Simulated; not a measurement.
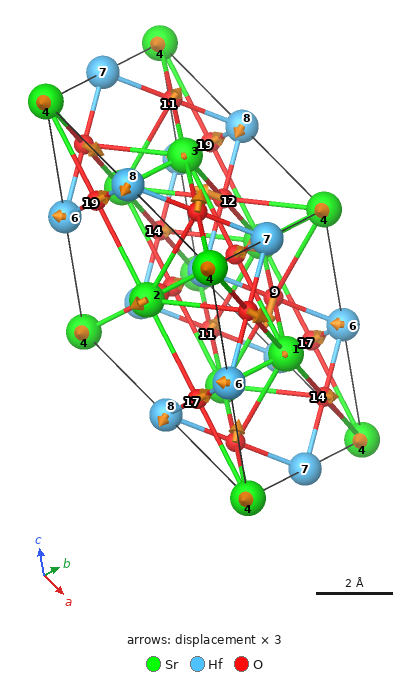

This is a relaxation of a defect cell of composition Sr$_{4}$Hf$_{4}$O$_{11}$ (cell charge +2) (started half-way along a vacancy jump, in the symmetry of that start). The starting structure is drawn; orange arrows show the displacements, 3 times their true length.

The picture is a ball-and-stick view of the cell of the calculation, seen slightly off an axis.

Computed with DFT PBE, scalar-relativistic, plane waves, PAW. (plane-wave cutoff 420 eV; k-point mesh 4 × 4 × 4; occupations gaussian; smearing width 0.05 eV; no spin polarisation; atoms relaxed in a fixed cell; force threshold 0.02 eV/Å; at most 60 steps)

Q: Atoms of which element are displaced furthest, and by how much?

A: Oxygen: up to 0.32 Å, against 0.18 Å for strontium.

Q: What happened in the run?

A: An O atom moves most: 0.32 Å along [−1 −2 −1]. By element the largest moves are O 0.32 Å, Sr 0.18 Å, Hf 0.13 Å. The lattice vectors keep their values. Among the contacts that change: Hf–O 1.467 → 1.918 Å, O–Sr 2.935 → 3.247 Å, O–Sr 2.935 → 3.218 Å, O–Sr 2.935 → 2.658 Å. Bond angles that change, for instance: O–Hf–O 90.0° → 112.9°, Hf–O–Hf 180.0° → 160.6°, O–Hf–O 90.0° → 107.3°. The energy falls by 7.249 eV per cell of the calculation in 6 accepted moves (7 points after the start). Largest force component: 26 eV/Å at the start, 0.0094 eV/Å at the end. 1 step only repeated the SCF at the same geometry. The run took 3.9 min on 4 threads of Arm Neoverse V1 (shared host), peak memory 1.3 GiB.

Limits of the set-up: the periodic images lie only 7.2 Å apart, so the values are limited by the cell's size; the cell is charged, on a uniform background, and energies carry no finite-size correction.
